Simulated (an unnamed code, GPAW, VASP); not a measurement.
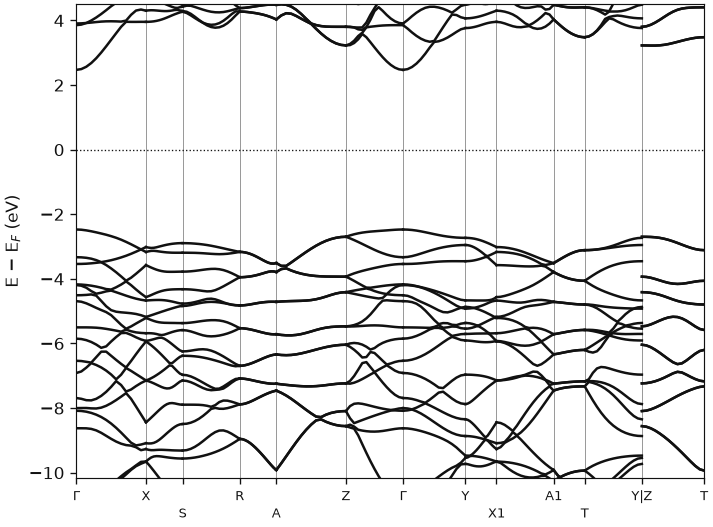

Band structure. Energies are counted from the Fermi level, put mid-gap where there is a gap.

Which system does the plot belong to?
A. simple cubic Sb, space group Pm-3m, 1 atom in the cell (cubic a = 3.160 Å); PBEsol
B. zincblende GaSb, space group F-43m, 2 atoms in the primitive cell (cubic a = 6.118 Å); PBE
C. wurtzite ZnO, space group P6_3mc (No. 186), 4 atoms in the cell (a = 3.287 Å, c = 5.305 Å (hexagonal axes)); HSE06
D. Si₂N₂O, space group Cmc2_1 (No. 36), 10 atoms in the primitive cell (a = 5.25 Å, b = 5.25 Å, c = 4.87 Å, α = 90.00°, β = 90.00°, γ = 63.45°); PBEsol

D. An insulator. The gap along this path is 4.94 eV and direct: both edges lie at Γ. The top valence level at Γ is a single band, not degenerate (spin aside). The top valence band spans 1.1 eV and the lowest conduction band 1.8 eV.

Computed with VASP: PBEsol, VASP PAW PBE potentials, release 64 (Si, N, O), no spin polarisation, no spin-orbit coupling, 4×4×4 k mesh, 520 eV cutoff, Gaussian smearing of 0.02 eV.

The PAW data sets were made with another functional. LDA, GGA and most meta-GGA functionals understate gaps. The cell comes from a database of computed structures, and whether it is the stable form of this composition wasn't checked. The cell was derived from a database entry in an earlier step, so it needn't be the measured one. In reduced coordinates of the cell that was run, X is (0.346, −0.346, 0), S is (0, −0.5, 0), R is (0, −0.5, −0.5), A is (0.346, −0.346, −0.5), Z is (0, 0, −0.5), Y is (−0.5, −0.5, 0), X1 is (−0.346, −0.654, 0), A1 is (−0.346, −0.654, −0.5) and T is (−0.5, −0.5, −0.5).

Wall-clock: PBEsol band structure in the unnamed code, 5 s on 2 threads. Time covers all that its run computed. The hosts were shared with other jobs. One program was a development build of the unnamed code.
